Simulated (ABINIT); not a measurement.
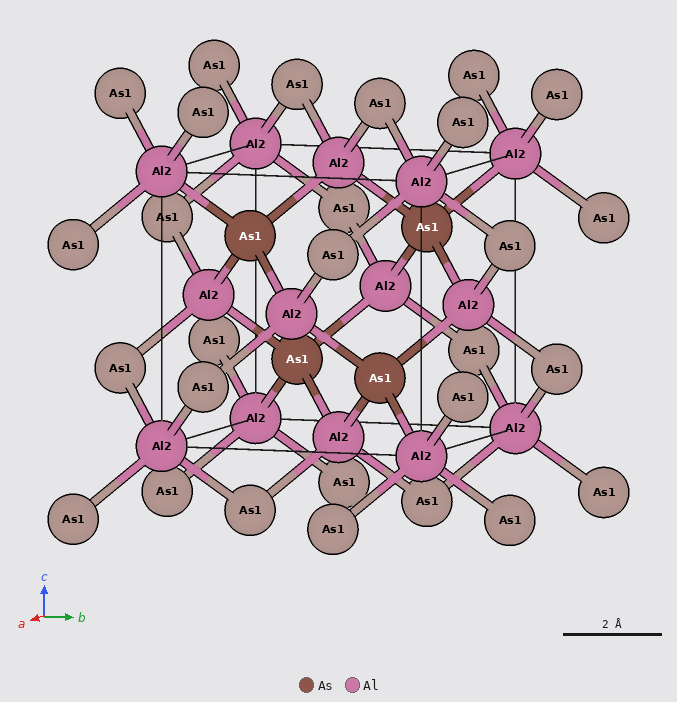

*The input geometry (ball-and-stick view of the cell 4 times as large as that of the calculation, set on its symmetry axes, seen slightly off an axis; neighbours outside the cell are drawn fainter; atoms are numbered from 1 in the order of the input).*

Near neighbours in the crystal (not all of them lie inside the picture): As has 4 Al at 2.45 Å; Al has 4 As at 2.45 Å.

Run report: AlAs, single-point calculation

The run: single-point calculation of AlAs (F-43m, 2 atoms in the cell). Method and program: Kohn-Sham DFT of a periodic cell, PBEsol, JTH PAW PBE v2.0, no spin polarisation (ABINIT 10.8.3).

The structure derives from an entry of the Crystallography Open Database.

## Log
```
.Version 10.8.3 of ABINIT
 Symmetries : space group F-4 3 m (#216); Bravais cF (face-center cubic)
================================================================================
 Values of the parameters that define the memory need of the present run
     intxc =       0    ionmov =       0      iscf =      17    lmnmax =      18
     lnmax =       6     mgfft =      32  mpssoang =       3    mqgrid =    3001
     natom =       2  nloc_mem =       2    nspden =       1   nspinor =       1
    nsppol =       1      nsym =      24    n1xccc =       1    ntypat =       2
    occopt =       3   xclevel =       2
       mpw =        1316          nfft =       32768          nkpt =           4
 PAW method is used; the additional fine FFT grid is defined by:
   mgfftf=        45    nfftf =     91125
================================================================================
================================================================================

--------------------------------------------------------------------------------
------------- Echo of variables that govern the present computation ------------
--------------------------------------------------------------------------------
 -outvars: echo values of preprocessed input variables --------
            acell      7.5641769659E+00  7.5641769659E+00  7.5641769659E+00 Bohr
              amu      7.49215900E+01  2.69815390E+01
             ecut      2.00000000E+01 Hartree
           enunit           1
              ixc     -116133
         kptrlatt        3    0    0      0    3    0      0    0    3
          kptrlen      2.26925309E+01
            natom           2
            nband          13
            ngfft          32      32      32
          ngfftdg          45      45      45
             nkpt           4
            nstep         100
             nsym          24
           ntypat           2
           occopt           3
        pawecutdg      4.00000000E+01 Hartree
         pawxcdev           0
           prtden           0
        prtebands           0
           prteig           0
           prtvol           2
            prtwf           0
            rprim      0.0000000000E+00  7.0710678120E-01  7.0710678120E-01
                       7.0710678120E-01  0.0000000000E+00  7.0710678120E-01
                       7.0710678120E-01  7.0710678120E-01  0.0000000000E+00
          spgroup         216
           tolvrs      1.00000000E-09
           tsmear      1.83746611E-03 Hartree
            typat      1  2
           useylm           1
           xangst      4.2456000000E+00  4.2456000000E+00  4.2456000000E+00
                       0.0000000000E+00  0.0000000000E+00  0.0000000000E+00
            xcart      8.0230212402E+00  8.0230212402E+00  8.0230212402E+00
                       0.0000000000E+00  0.0000000000E+00  0.0000000000E+00
             xred      7.5000000000E-01  7.5000000000E-01  7.5000000000E-01
                       0.0000000000E+00  0.0000000000E+00  0.0000000000E+00
            znucl       33.00000   13.00000

================================================================================

 chkinp: Checking input parameters for consistency.

================================================================================
== DATASET  1 ==================================================================

--- !DatasetInfo
iteration_state: {dtset: 1, }
dimensions: {natom: 2, nkpt: 4, mband: 13, nsppol: 1, nspinor: 1, nspden: 1, mpw: 1316, }
cutoff_energies: {ecut:  20.0, pawecutdg:  40.0, }
electrons: {nelect:   1.80000000E+01, charge:   0.00000000E+00, occopt:   3.00000000E+00, tsmear:   1.83746611E-03, }
meta: {optdriver: 0, ionmov: 0, optcell: 0, iscf: 17, paral_kgb: 0, }
...

 Real(R)+Recip(G) space primitive vectors, cartesian coordinates (Bohr,Bohr^-1):
 R(1)=  0.0000000  5.3486808  5.3486808  G(1)= -0.0934810  0.0934810  0.0934810
 R(2)=  5.3486808  0.0000000  5.3486808  G(2)=  0.0934810 -0.0934810  0.0934810
 R(3)=  5.3486808  5.3486808  0.0000000  G(3)=  0.0934810  0.0934810 -0.0934810
 Unit cell volume ucvol=  3.0603426E+02 bohr^3
 Angles (23,13,12)=  6.00000000E+01  6.00000000E+01  6.00000000E+01 degrees

 Coarse grid specifications (used for wave-functions):

 getcut: wavevector=  0.0000  0.0000  0.0000  ngfft=  32  32  32
         ecut(hartree)=     20.000   => boxcut(ratio)=   2.10140

 Fine grid specifications (used for densities):

 getcut: wavevector=  0.0000  0.0000  0.0000  ngfft=  45  45  45
         ecut(hartree)=     40.000   => boxcut(ratio)=   2.04313

--- Pseudopotential description ------------------------------------------------
- pspini: atom type   1  psp file is ./As.GGA_PBE-JTH.xml
 Pseudopotential format is: paw10
 basis_size (lnmax)=  6 (lmn_size= 18), orbitals=   0   0   1   1   2   2
 Spheres core radius: rc_sph= 2.10391912
 Shapefunction is BESSEL type: shapef(r,l)=aa(1,l)*jl(q(1,l)*r)+aa(2,l)*jl(q(2,l)*r)
 Radius for shape functions =  1.70360438
 Compensation charge density is not taken into account in XC energy/potential

- pspini: atom type   2  psp file is ./Al.GGA_PBE-JTH.xml
 Pseudopotential format is: paw10
 basis_size (lnmax)=  4 (lmn_size=  8), orbitals=   0   0   1   1
 Spheres core radius: rc_sph= 1.90363307
 Shapefunction is SIN type: shapef(r)=[sin(pi*r/rshp)/(pi*r/rshp)]**2
 Radius for shape functions =  1.60786206
 Compensation charge density is not taken into account in XC energy/potential

   3.56092155E+02                                ecore*ucvol(ha*bohr**3)
--------------------------------------------------------------------------------

================================================================================

--- !BeginCycle
iteration_state: {dtset: 1, }
solver: {iscf: 17, nstep: 100, nline: 4, wfoptalg: 10, }
tolerances: {tolvrs: 1.00E-09, }
...

     iter   Etot(hartree)      deltaE(h)  residm     nres2
 ETOT  1  -115.59911302600    -1.156E+02 3.026E-01 2.939E+00
 ETOT  2  -115.96669740969    -3.676E-01 2.871E-03 8.337E-01
 ETOT  3  -115.96340614634     3.291E-03 3.235E-03 5.551E-02
 ETOT  4  -115.96350805006    -1.019E-04 3.695E-04 2.578E-02
 ETOT  5  -115.96352927279    -2.122E-05 2.838E-04 1.579E-03
 ETOT  6  -115.96353318840    -3.916E-06 2.147E-05 1.033E-03
 ETOT  7  -115.96353023693     2.951E-06 2.218E-05 2.272E-05
 ETOT  8  -115.96353068474    -4.478E-07 4.314E-06 1.494E-05
 ETOT  9  -115.96353063736     4.738E-08 4.261E-06 3.971E-07
 ETOT 10  -115.96353063742    -5.524E-11 8.347E-07 4.912E-09
 ETOT 11  -115.96353063749    -7.810E-11 8.831E-07 6.383E-09
 ETOT 12  -115.96353063748     1.208E-11 1.656E-07 3.159E-10

 At SCF step   12       nres2   =  3.16E-10 < tolvrs=  1.00E-09 =>converged.

 Cartesian components of stress tensor (hartree/bohr^3)
  sigma(1 1)= -6.15949888E-05  sigma(3 2)=  0.00000000E+00
  sigma(2 2)= -6.15949888E-05  sigma(3 1)=  0.00000000E+00
  sigma(3 3)= -6.15949888E-05  sigma(2 1)=  0.00000000E+00

--- !ResultsGS
iteration_state: {dtset: 1, }
comment   : Summary of ground state results
lattice_vectors:
- [  0.0000000,   5.3486808,   5.3486808, ]
- [  5.3486808,   0.0000000,   5.3486808, ]
- [  5.3486808,   5.3486808,   0.0000000, ]
lattice_lengths: [   7.56418,    7.56418,    7.56418, ]
lattice_angles: [ 60.000,  60.000,  60.000, ] # degrees, (23, 13, 12)
lattice_volume:   3.0603426E+02
convergence: {deltae:  1.208E-11, res2:  3.159E-10, residm:  1.656E-07, diffor: null, }
etotal    :  -1.15963531E+02
entropy   :   0.00000000E+00
fermie    :   2.03802462E-01
cartesian_stress_tensor: # hartree/bohr^3
- [ -6.15949888E-05,   0.00000000E+00,   0.00000000E+00, ]
- [  0.00000000E+00,  -6.15949888E-05,   0.00000000E+00, ]
- [  0.00000000E+00,   0.00000000E+00,  -6.15949888E-05, ]
pressure_GPa:   1.8122E+00
xred      :
- [  7.5000E-01,   7.5000E-01,   7.5000E-01, As]
- [  0.0000E+00,   0.0000E+00,   0.0000E+00, Al]
cartesian_forces: # hartree/bohr
- [ -2.26146738E-30,  -4.91623343E-31,   3.24471407E-30, ]
- [  2.26146738E-30,   4.91623343E-31,  -3.24471407E-30, ]
force_length_stats: {min:   3.98548587E-30, max:   3.98548587E-30, mean:   3.98548587E-30, }
...

 Integrated electronic density in atomic spheres:
 ------------------------------------------------
 Atom  Sphere_radius  Integrated_density
    1        2.10392         12.79628514
    2        1.90363          0.73442462

================================================================================

 ----iterations are completed or convergence reached----

 Mean square residual over all n,k,spin=   32.005E-10; max=  16.563E-08
   0.0000  0.0000  0.0000    1  4.33128E-12 kpt; spin; max resid(k); each band:
  9.49E-14 9.51E-14 9.48E-14 1.59E-15 1.74E-15 9.43E-13 1.58E-13 1.58E-13
  1.58E-13 7.49E-13 4.30E-12 4.32E-12 4.33E-12
   0.3333  0.0000  0.0000    1  1.51077E-12 kpt; spin; max resid(k); each band:
  7.09E-14 7.21E-14 6.81E-14 3.45E-14 3.45E-14 6.58E-13 4.61E-13 1.89E-13
  1.89E-13 1.47E-12 1.51E-12 1.51E-12 8.68E-13
   0.3333  0.3333  0.0000    1  4.22463E-10 kpt; spin; max resid(k); each band:
  1.11E-13 6.48E-14 6.40E-14 6.78E-14 9.90E-16 4.33E-13 3.85E-13 3.14E-13
  3.14E-13 1.50E-12 2.83E-12 1.58E-12 4.22E-10
  -0.3333  0.3333  0.0000    1  1.65632E-07 kpt; spin; max resid(k); each band:
  8.54E-14 3.73E-14 2.43E-14 9.43E-14 4.28E-14 3.08E-13 5.03E-13 2.79E-13
  2.90E-13 1.71E-12 1.07E-12 3.39E-10 1.66E-07
 reduced coordinates (array xred) for    2 atoms
       0.750000000000      0.750000000000      0.750000000000
       0.000000000000      0.000000000000      0.000000000000
 rms dE/dt=  1.6497E-29; max dE/dt=  2.5244E-29; dE/dt below (all hartree)
    1      -0.000000000000      0.000000000000      0.000000000000
    2       0.000000000000      0.000000000000     -0.000000000000

 cartesian coordinates (angstrom) at end:
    1      4.24560000003749     4.24560000003749     4.24560000003749
    2      0.00000000000000     0.00000000000000     0.00000000000000

 cartesian forces (hartree/bohr) at end:
    1     -0.00000000000000    -0.00000000000000     0.00000000000000
    2      0.00000000000000     0.00000000000000    -0.00000000000000
 frms,max,avg= 2.3010213E-30 3.2447141E-30   0.000E+00  0.000E+00  0.000E+00 h/b

 cartesian forces (eV/Angstrom) at end:
    1     -0.00000000000000    -0.00000000000000     0.00000000000000
    2      0.00000000000000     0.00000000000000    -0.00000000000000
 frms,max,avg= 1.1832327E-28 1.6684991E-28   0.000E+00  0.000E+00  0.000E+00 e/A
 length scales=  7.564176965945  7.564176965945  7.564176965945 bohr
              =  4.002790066900  4.002790066900  4.002790066900 angstroms
 Fermi (or HOMO) energy (eV) =   5.54575   Average Vxc (eV)=  -8.93538
 Eigenvalues (   eV  ) for nkpt=   4  k points:
 kpt#   1, nband= 13, wtk=  0.03704, kpt=  0.0000  0.0000  0.0000 (reduced coord)
 -29.57098  -29.57098  -29.57098  -29.56171  -29.56171   -7.25001    4.65386    4.65386
   4.65386    6.57592    8.83422    8.83422    8.83422
 kpt#   2, nband= 13, wtk=  0.29630, kpt=  0.3333  0.0000  0.0000 (reduced coord)
 -29.57073  -29.57026  -29.57026  -29.56158  -29.56158   -6.28930    0.09064    3.97691
   3.97691    6.89486    9.39941    9.39941   11.99105
 kpt#   3, nband= 13, wtk=  0.22222, kpt=  0.3333  0.3333  0.0000 (reduced coord)
 -29.57159  -29.56949  -29.56949  -29.56215  -29.56103   -5.94584    0.31308    2.82209
   2.82209    6.47336    7.51117   12.74238   12.74238
 kpt#   4, nband= 13, wtk=  0.44444, kpt= -0.3333  0.3333  0.0000 (reduced coord)
 -29.57078  -29.56976  -29.56947  -29.56182  -29.56128   -5.38555   -0.46207    1.04604
   3.08512    7.08811   10.88671   11.85733   12.16052
 Total charge density [el/Bohr^3]
)     Maximum=    3.8202E+00  at reduced coord.    0.7556    0.7556    0.7556
)Next maximum=    3.8202E+00  at reduced coord.    0.7333    0.7556    0.7556
)     Minimum=   -4.4845E-03  at reduced coord.    0.0000    0.0000    0.0000
)Next minimum=   -3.6102E-03  at reduced coord.    0.0222    0.0000    0.0000
   Integrated=    1.8000E+01

--- !EnergyTerms
iteration_state     : {dtset: 1, }
comment             : Components of total free energy in Hartree
kinetic             :  4.83636224055909E+00
hartree             :  4.04036352973055E+01
xc                  : -3.20000706895741E+00
Ewald energy        : -5.35193629849963E+01
psp_core            :  1.16356958720011E+00
local_psp           : -1.04484741307040E+02
PAW spherical_terms : -1.16298872273875E+00
internal            : -1.15963532958668E+02
'-kT*entropy'       : -2.81129625456861E-10
total_energy        : -1.15963532958949E+02
total_energy_eV     : -3.15552848579452E+03
...

--- !EnergyTermsDC
iteration_state     : {dtset: 1, }
comment             : '"Double-counting" decomposition of free energy'
band_energy         : -1.08649717519104E+01
Ewald energy        : -5.35193629849963E+01
psp_core            :  1.16356958720011E+00
xc_dc               : -3.97339828305956E+01
PAW spherical_terms : -1.30087826568995E+01
internal            : -1.15963530637202E+02
'-kT*entropy'       : -2.81129625456861E-10
total_energy_dc     : -1.15963530637483E+02
total_energy_dc_eV  : -3.15552842262420E+03
...

--- !EnergyTermsWithPAWCore
iteration_state     : {dtset: 1, }
comment             : 'Components of total free energy, including PAW core contributions'
Total energy        : -2.50175732866376E+03
Total energy DC     : -2.50175732634229E+03
Total energy (eV)   : -6.80762849639831E+04
Total energy DC (eV): -6.80762849008128E+04
...

 Cartesian components of stress tensor (hartree/bohr^3)
  sigma(1 1)= -6.15949888E-05  sigma(3 2)=  0.00000000E+00
  sigma(2 2)= -6.15949888E-05  sigma(3 1)=  0.00000000E+00
  sigma(3 3)= -6.15949888E-05  sigma(2 1)=  0.00000000E+00

-Cartesian components of stress tensor (GPa)         [Pressure=  1.8122E+00 GPa]
- sigma(1 1)= -1.81218714E+00  sigma(3 2)=  0.00000000E+00
- sigma(2 2)= -1.81218714E+00  sigma(3 1)=  0.00000000E+00
- sigma(3 3)= -1.81218714E+00  sigma(2 1)=  0.00000000E+00

== END DATASET(S) ==============================================================
================================================================================

 -outvars: echo values of variables after computation  --------
            acell      7.5641769659E+00  7.5641769659E+00  7.5641769659E+00 Bohr
           etotal     -1.1596353064E+02
            fcart     -2.2614673795E-30 -4.9162334338E-31  3.2447140663E-30
                       2.2614673795E-30  4.9162334338E-31 -3.2447140663E-30
            rprim      0.0000000000E+00  7.0710678120E-01  7.0710678120E-01
                       7.0710678120E-01  0.0000000000E+00  7.0710678120E-01
                       7.0710678120E-01  7.0710678120E-01  0.0000000000E+00
           strten     -6.1594988831E-05 -6.1594988831E-05 -6.1594988831E-05
                       0.0000000000E+00  0.0000000000E+00  0.0000000000E+00
           xangst      4.2456000000E+00  4.2456000000E+00  4.2456000000E+00
                       0.0000000000E+00  0.0000000000E+00  0.0000000000E+00
             xred      7.5000000000E-01  7.5000000000E-01  7.5000000000E-01
                       0.0000000000E+00  0.0000000000E+00  0.0000000000E+00
 Calculation completed.
```

The run was set up as follows.

## Input file
```
# Pseudopotentials
pp_dirpath "./"
pseudos "As.GGA_PBE-JTH.xml, Al.GGA_PBE-JTH.xml"

# Structure
acell 4.0027900669 4.0027900669 4.0027900669 Angstrom
rprim
     0.0000000000     0.7071067812     0.7071067812
     0.7071067812     0.0000000000     0.7071067812
     0.7071067812     0.7071067812     0.0000000000
ntypat 2
znucl 33 13
natom 2
typat 1 2
xred
     0.7500000000     0.7500000000     0.7500000000
     0.0000000000     0.0000000000     0.0000000000

# Plane-wave basis
ecut 544.227725 eV
pawecutdg 40.0

# k points
kptopt 1
ngkpt 3 3 3
nshiftk 1
shiftk 0.0 0.0 0.0

# Exchange and correlation
ixc -116133

# Bands and occupations
nband 13
occopt 3
tsmear 0.05 eV

# SCF cycle
nstep 100
tolvrs 1.0e-9

# Output
iomode 3
prtwf 0
prtden 0
prteig 0
prtebands 0
enunit 1
prtvol 2
```

Command:
```bash
abinit run.abi > log 2>&1
```

## Results in brief

```json
{"quantity": "outcome", "value": "converged"}
{"quantity": "space group (tolerance 0.01 Å)", "value": "F-43m (216)"}
{"quantity": "electrons treated", "value": "18"}
{"quantity": "free energy", "value": "−3155.5284 eV"}
{"quantity": "Fermi energy", "value": "5.546 eV"}
{"quantity": "gap on the k-point mesh", "value": "1.82 eV"}
{"quantity": "pressure", "value": "1.81 GPa"}
{"quantity": "largest force (length of the vector)", "value": "under 0.001 eV/Å"}
{"quantity": "hardware", "value": "1 thread of Arm Neoverse V1, 24 GiB of memory available, shared host"}
{"quantity": "wall time", "value": "9.5 s"}
{"quantity": "peak memory", "value": "0.11 GiB"}
```

## Remarks

The k-point mesh is coarse for a cell of this size, so the results may not be converged.
